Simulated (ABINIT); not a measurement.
## Dielectric calculation, with input and output: BaS (part 1 of 2)

BaS (Fm-3m, 2 atoms in the cell), computed with Kohn-Sham DFT of a periodic cell, PBEsol, PseudoDojo NC SR PBEsol v0.4 stringent, no spin polarisation (ABINIT 10.8.3).

The structure derives from an entry of the Crystallography Open Database.

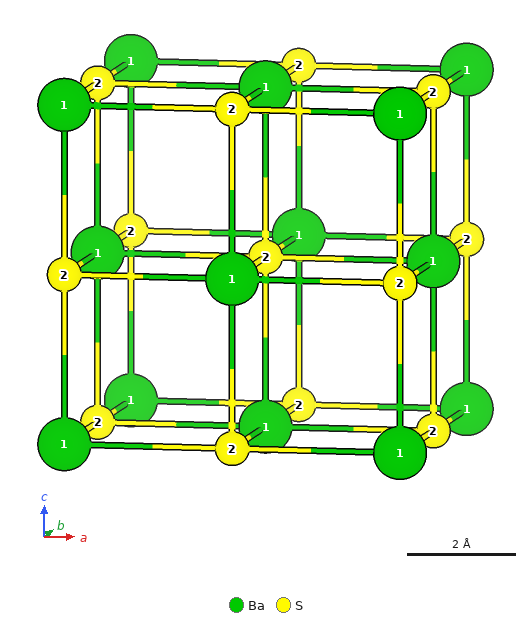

The input geometry (ball-and-stick view of the cell 4 times as large as that of the calculation, set on its symmetry axes, seen slightly off an axis; atoms are numbered from 1 in the order of the input).

Input:
```
ndtset 3

pp_dirpath "./"
pseudos "Ba.upf, S.upf"

acell 4.4870305651 4.4870305651 4.4870305651 Angstrom
rprim
     0.0000000000     0.7071067812     0.7071067812
     0.7071067812     0.0000000000     0.7071067812
     0.7071067812     0.7071067812     0.0000000000
ntypat 2
znucl 56 16
natom 2
typat 1 2
chkprim 0
chksymtnons 0
tolsym 1.0e-6
xred
            0.0            0.0            0.0
            1/2            1/2            1/2

ecut 28.0
ecutsm 0.5

ngkpt 4 4 4
nshiftk 4
shiftk
     0.5000000000     0.5000000000     0.5000000000
     0.5000000000     0.0000000000     0.0000000000
     0.0000000000     0.5000000000     0.0000000000
     0.0000000000     0.0000000000     0.5000000000

ixc -116133

nband 8
occopt 1

nstep 80
diemac 6.0

prteig 0
prtebands 0
prtwf 0
prtden 0
prtpot 0

kptopt1 1
tolvrs1 1.0e-15
prtwf1 1

iscf2 -3
rfelfd2 2
rfdir2 1 1 1
getwfk2 1
kptopt2 2
nqpt2 1
qpt2 0.0 0.0 0.0
tolwfr2 1.0e-18
prtwf2 1

rfelfd3 3
rfdir3 1 1 1
getwfk3 1
getddk3 2
kptopt3 2
nqpt3 1
qpt3 0.0 0.0 0.0
tolvrs3 1.0e-8
```

File mrgddb.in:
```
merged_DDB
BaS
2
runo_DS1_DDB
runo_DS3_DDB
```

File anaddb.abi:
```
ddb_filepath "merged_DDB"
output_file "anaddb.abo"
outdata_prefix "ana"
asr 1
chneut 1
dipdip 1
dieflag 2
enunit 0
```

Launch command:
```bash
abinit run.abi > log 2>&1
mrgddb < mrgddb.in > mrgddb.log 2>&1
anaddb anaddb.abi > anaddb.log 2>&1
```

The program's output:
```
.Version 10.8.3 of ABINIT
 DATASET    1 : space group Fm -3 m (#225); Bravais cF (face-center cubic)
================================================================================
 Values of the parameters that define the memory need for DATASET  1.
     intxc =       0    ionmov =       0      iscf =       7    lmnmax =       6
     lnmax =       6     mgfft =      45  mpssoang =       3    mqgrid =    3001
     natom =       2  nloc_mem =       1    nspden =       1   nspinor =       1
    nsppol =       1      nsym =      48    n1xccc =    2501    ntypat =       2
    occopt =       1   xclevel =       2
       mpw =        3066          nfft =       91125          nkpt =          10
================================================================================
================================================================================

 DATASET    2 : space group Fm -3 m (#225); Bravais cF (face-center cubic)
================================================================================
 Values of the parameters that define the memory need for DATASET  2 (RF).
     intxc =       0      iscf =      -3    lmnmax =       6     lnmax =       6
     mgfft =      45  mpssoang =       3    mqgrid =    3001     natom =       2
  nloc_mem =       1    nspden =       1   nspinor =       1    nsppol =       1
      nsym =      48    n1xccc =    2501    ntypat =       2    occopt =       1
   xclevel =       2
      nfft =       91125          nkpt =         128
================================================================================
================================================================================

 DATASET    3 : space group Fm -3 m (#225); Bravais cF (face-center cubic)
================================================================================
 Values of the parameters that define the memory need for DATASET  3 (RF).
     intxc =       0      iscf =       7    lmnmax =       6     lnmax =       6
     mgfft =      45  mpssoang =       3    mqgrid =    3001     natom =       2
  nloc_mem =       1    nspden =       1   nspinor =       1    nsppol =       1
      nsym =      48    n1xccc =    2501    ntypat =       2    occopt =       1
   xclevel =       2
      nfft =       91125          nkpt =         128
================================================================================
================================================================================

--------------------------------------------------------------------------------
------------- Echo of variables that govern the present computation ------------
--------------------------------------------------------------------------------
 -outvars: echo values of preprocessed input variables --------
            acell      8.4792588866E+00  8.4792588866E+00  8.4792588866E+00 Bohr
              amu      1.37327000E+02  3.20660000E+01
          chkprim           0
      chksymtnons           0
           diemac      6.00000000E+00
             ecut      2.80000000E+01 Hartree
           ecutsm      5.00000000E-01 Hartree
           getddk1          0
           getddk2          0
           getddk3          2
           getwfk1          0
           getwfk2          1
           getwfk3          1
             iscf1          7
             iscf2         -3
             iscf3          7
              ixc     -116133
           jdtset        1    2    3
                       outvar_i_n : Printing only first  50 k-points.
           kptopt1          1
           kptopt2          2
           kptopt3          2
         kptrlatt        4   -4    4     -4    4    4     -4   -4    4
          kptrlen      4.79659317E+01
            natom           2
            nband1          8
            nband2          8
            nband3          8
           ndtset           3
            ngfft          45      45      45
             nkpt1         10
             nkpt2        128
             nkpt3        128
             nqpt1          0
             nqpt2          1
             nqpt3          1
            nstep          80
             nsym          48
           ntypat           2
        optdriver1          0
        optdriver2          1
        optdriver3          1
           prtden           0
        prtebands           0
           prteig           0
            prtwf1          1
            prtwf2          1
            prtwf3          0
           rfelfd1          0
           rfelfd2          2
           rfelfd3          3
            rprim      0.0000000000E+00  7.0710678120E-01  7.0710678120E-01
                       7.0710678120E-01  0.0000000000E+00  7.0710678120E-01
                       7.0710678120E-01  7.0710678120E-01  0.0000000000E+00
           shiftk      5.00000000E-01  5.00000000E-01  5.00000000E-01
          spgroup         225
           tolsym      1.00000000E-06
           tolvrs1     1.00000000E-15
           tolvrs2     0.00000000E+00
           tolvrs3     1.00000000E-08
           tolwfr1     0.00000000E+00
           tolwfr2     1.00000000E-18
           tolwfr3     0.00000000E+00
            typat      1  2
                       outvars : Printing only first  50 k-points.
           xangst      0.0000000000E+00  0.0000000000E+00  0.0000000000E+00
                       3.1728097400E+00  3.1728097400E+00  3.1728097400E+00
            xcart      0.0000000000E+00  0.0000000000E+00  0.0000000000E+00
                       5.9957414583E+00  5.9957414583E+00  5.9957414583E+00
             xred      0.0000000000E+00  0.0000000000E+00  0.0000000000E+00
                       5.0000000000E-01  5.0000000000E-01  5.0000000000E-01
            znucl       56.00000   16.00000

================================================================================

 chkinp: Checking input parameters for consistency, jdtset=   1.

 chkinp: Checking input parameters for consistency, jdtset=   2.

 chkinp: Checking input parameters for consistency, jdtset=   3.

================================================================================
== DATASET  1 ==================================================================

--- !DatasetInfo
iteration_state: {dtset: 1, }
dimensions: {natom: 2, nkpt: 10, mband: 8, nsppol: 1, nspinor: 1, nspden: 1, mpw: 3066, }
cutoff_energies: {ecut:  28.0, pawecutdg:  -1.0, }
electrons: {nelect:   1.60000000E+01, charge:   0.00000000E+00, occopt:   1.00000000E+00, tsmear:   1.00000000E-02, }
meta: {optdriver: 0, ionmov: 0, optcell: 0, iscf: 7, paral_kgb: 0, }
...

 Real(R)+Recip(G) space primitive vectors, cartesian coordinates (Bohr,Bohr^-1):
 R(1)=  0.0000000  5.9957415  5.9957415  G(1)= -0.0833925  0.0833925  0.0833925
 R(2)=  5.9957415  0.0000000  5.9957415  G(2)=  0.0833925 -0.0833925  0.0833925
 R(3)=  5.9957415  5.9957415  0.0000000  G(3)=  0.0833925  0.0833925 -0.0833925
 Unit cell volume ucvol=  4.3108081E+02 bohr^3
 Angles (23,13,12)=  6.00000000E+01  6.00000000E+01  6.00000000E+01 degrees

 getcut: wavevector=  0.0000  0.0000  0.0000  ngfft=  45  45  45
         ecut(hartree)=     28.000   => boxcut(ratio)=   2.17847

--- Pseudopotential description ------------------------------------------------
- pspini: atom type   1  psp file is ./Ba.upf
  56.00000  10.00000  180301                  znucl, zion, pspdat
12 -116133 2 -1 1936                          pspcod,pspxc,lmax,lloc,mmax
     nproj     2     2     2

- pspini: atom type   2  psp file is ./S.upf
  16.00000   6.00000  180301                  znucl, zion, pspdat
12 -116133 2 -1 1146                          pspcod,pspxc,lmax,lloc,mmax
     nproj     2     2     2

   5.00695571E+02                                ecore*ucvol(ha*bohr**3)
--------------------------------------------------------------------------------

================================================================================

--- !BeginCycle
iteration_state: {dtset: 1, }
solver: {iscf: 7, nstep: 80, nline: 4, wfoptalg: 0, }
tolerances: {tolvrs: 1.00E-15, }
...

     iter   Etot(hartree)      deltaE(h)  residm     vres2
 ETOT  1  -39.231704760820    -3.923E+01 2.605E-02 1.780E+02
 ETOT  2  -39.253996637316    -2.229E-02 4.698E-06 6.547E+01
 ETOT  3  -39.263084529740    -9.088E-03 1.681E-04 4.097E-01
 ETOT  4  -39.263134119374    -4.959E-05 1.898E-06 3.140E-03
 ETOT  5  -39.263134478538    -3.592E-07 1.301E-08 3.012E-05
 ETOT  6  -39.263134482067    -3.529E-09 1.013E-10 2.142E-07
 ETOT  7  -39.263134482081    -1.362E-11 5.689E-13 2.535E-08
 ETOT  8  -39.263134482085    -4.142E-12 9.939E-14 1.340E-10
 ETOT  9  -39.263134482084     1.464E-12 2.725E-16 4.142E-12
 ETOT 10  -39.263134482084    -4.974E-14 1.349E-17 4.588E-14
 ETOT 11  -39.263134482086    -2.075E-12 1.174E-19 1.236E-15
 ETOT 12  -39.263134482084     1.570E-12 4.852E-21 6.299E-18

 At SCF step   12       vres2   =  6.30E-18 < tolvrs=  1.00E-15 =>converged.

 Cartesian components of stress tensor (hartree/bohr^3)
  sigma(1 1)=  7.62997800E-07  sigma(3 2)=  0.00000000E+00
  sigma(2 2)=  7.62997800E-07  sigma(3 1)=  0.00000000E+00
  sigma(3 3)=  7.62997800E-07  sigma(2 1)=  0.00000000E+00

--- !ResultsGS
iteration_state: {dtset: 1, }
comment   : Summary of ground state results
lattice_vectors:
- [  0.0000000,   5.9957415,   5.9957415, ]
- [  5.9957415,   0.0000000,   5.9957415, ]
- [  5.9957415,   5.9957415,   0.0000000, ]
lattice_lengths: [   8.47926,    8.47926,    8.47926, ]
lattice_angles: [ 60.000,  60.000,  60.000, ] # degrees, (23, 13, 12)
lattice_volume:   4.3108081E+02
convergence: {deltae:  1.570E-12, res2:  6.299E-18, residm:  4.852E-21, diffor: null, }
etotal    :  -3.92631345E+01
entropy   :   0.00000000E+00
fermie    :   1.38784115E-01
cartesian_stress_tensor: # hartree/bohr^3
- [  7.62997800E-07,   0.00000000E+00,   0.00000000E+00, ]
- [  0.00000000E+00,   7.62997800E-07,   0.00000000E+00, ]
- [  0.00000000E+00,   0.00000000E+00,   7.62997800E-07, ]
pressure_GPa:  -2.2448E-02
xred      :
- [  0.0000E+00,   0.0000E+00,   0.0000E+00, Ba]
- [  5.0000E-01,   5.0000E-01,   5.0000E-01,  S]
cartesian_forces: # hartree/bohr
- [ -0.00000000E+00,  -0.00000000E+00,  -0.00000000E+00, ]
- [ -0.00000000E+00,  -0.00000000E+00,  -0.00000000E+00, ]
force_length_stats: {min:   0.00000000E+00, max:   0.00000000E+00, mean:   0.00000000E+00, }
...

 Integrated electronic density in atomic spheres:
 ------------------------------------------------
 Atom  Sphere_radius  Integrated_density
    1        2.00000          5.21712459
    2        2.00000          3.90593583
================================================================================

 ----iterations are completed or convergence reached----

 Mean square residual over all n,k,spin=   14.153E-22; max=  48.517E-22
 reduced coordinates (array xred) for    2 atoms
       0.000000000000      0.000000000000      0.000000000000
       0.500000000000      0.500000000000      0.500000000000
 rms dE/dt=  0.0000E+00; max dE/dt=  0.0000E+00; dE/dt below (all hartree)
    1       0.000000000000      0.000000000000      0.000000000000
    2       0.000000000000      0.000000000000      0.000000000000

 cartesian coordinates (angstrom) at end:
    1      0.00000000000000     0.00000000000000     0.00000000000000
    2      3.17280974003388     3.17280974003388     3.17280974003388

 cartesian forces (hartree/bohr) at end:
    1     -0.00000000000000    -0.00000000000000    -0.00000000000000
    2     -0.00000000000000    -0.00000000000000    -0.00000000000000
 frms,max,avg= 0.0000000E+00 0.0000000E+00   0.000E+00  0.000E+00  0.000E+00 h/b

 cartesian forces (eV/Angstrom) at end:
    1     -0.00000000000000    -0.00000000000000    -0.00000000000000
    2     -0.00000000000000    -0.00000000000000    -0.00000000000000
 frms,max,avg= 0.0000000E+00 0.0000000E+00   0.000E+00  0.000E+00  0.000E+00 e/A
 length scales=  8.479258886616  8.479258886616  8.479258886616 bohr
              =  4.487030565100  4.487030565100  4.487030565100 angstroms
 Fermi (or HOMO) energy (hartree) =   0.13878   Average Vxc (hartree)=  -0.33424
 Eigenvalues (hartree) for nkpt=  10  k points:
 kpt#   1, nband=  8, wtk=  0.09375, kpt= -0.1250 -0.2500  0.0000 (reduced coord)
  -0.80614   -0.28239   -0.25897   -0.25844   -0.20648    0.10202    0.13219    0.13541
 prteigrs : prtvol=0 or 1, do not print more k-points.

--- !EnergyTerms
iteration_state     : {dtset: 1, }
comment             : Components of total free energy in Hartree
kinetic             :  1.04136218834545E+01
hartree             :  4.48933400099083E+00
xc                  : -9.83027610240666E+00
Ewald energy        : -3.14518726962409E+01
psp_core            :  1.16148889464620E+00
local_psp           : -1.95074054404380E+01
non_local_psp       :  5.46197497790976E+00
total_energy        : -3.92631344820843E+01
total_energy_eV     : -1.06840431761989E+03
band_energy         : -2.94781947622601E+00
...

 Cartesian components of stress tensor (hartree/bohr^3)
  sigma(1 1)=  7.62997800E-07  sigma(3 2)=  0.00000000E+00
  sigma(2 2)=  7.62997800E-07  sigma(3 1)=  0.00000000E+00
  sigma(3 3)=  7.62997800E-07  sigma(2 1)=  0.00000000E+00

-Cartesian components of stress tensor (GPa)         [Pressure= -2.2448E-02 GPa]
- sigma(1 1)=  2.24481703E-02  sigma(3 2)=  0.00000000E+00
- sigma(2 2)=  2.24481703E-02  sigma(3 1)=  0.00000000E+00
- sigma(3 3)=  2.24481703E-02  sigma(2 1)=  0.00000000E+00
```
